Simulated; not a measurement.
Input structure:

```xyz
9
Lattice="3.1274 0.0000 0.0000 0.0000 3.4471 0.0000 0.0000 0.0000 24.2225" Properties=species:S:1:pos:R:3 pbc="T T T"
B     0.0000    1.7236    8.5484
Hf    1.5637    0.0000    9.4512
B     0.0000    1.7236   10.3540
B     1.5637    1.7236   11.2568
Hf    0.0000    0.0000   12.1763
B     1.5637    1.7236   13.0770
B     0.0000    1.7236   13.9664
Hf    1.5637    0.0000   14.9989
B     0.0000    1.7236   15.6741
```

Question: What would you see if this were drawn?

Answer: Chemical formula HfB2. In the cell are 3 Hf, 6 B, which makes 3 formula units. Neighbours within bonding distance: Hf 14 to 18 (mean 15.3) and B 5 to 9 (mean 7.7). Some metal-metal contacts may not be counted.

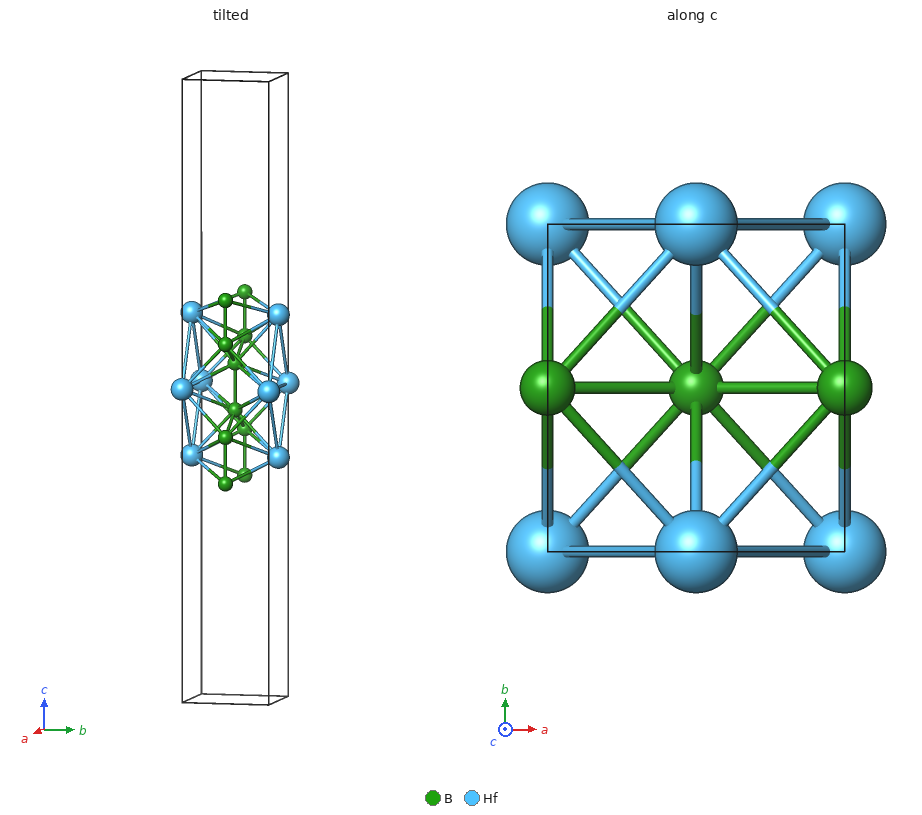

We look at a ball-and-stick model of the crystal slightly off an axis and along the c axis. The lines enclose the simulation cell; boundary atoms appear with their images. Colours: hafnium blue, boron green.

The cell started as a structure based on an entry of the Crystallography Open Database, from which, or from its relaxed cell, a slab was cut. The atoms were relaxed in a fixed cell with DFT PBEsol, scalar-relativistic, plane waves, PAW, but for four held in place.

Some atoms or directions were held in place while the rest relaxed, and force components of up to 1.7 eV/Å remain.

A run of the PBEsol relaxation behind this (9 atoms in its input) took 2.7 min on one thread (processor not recorded). The program was a development build.
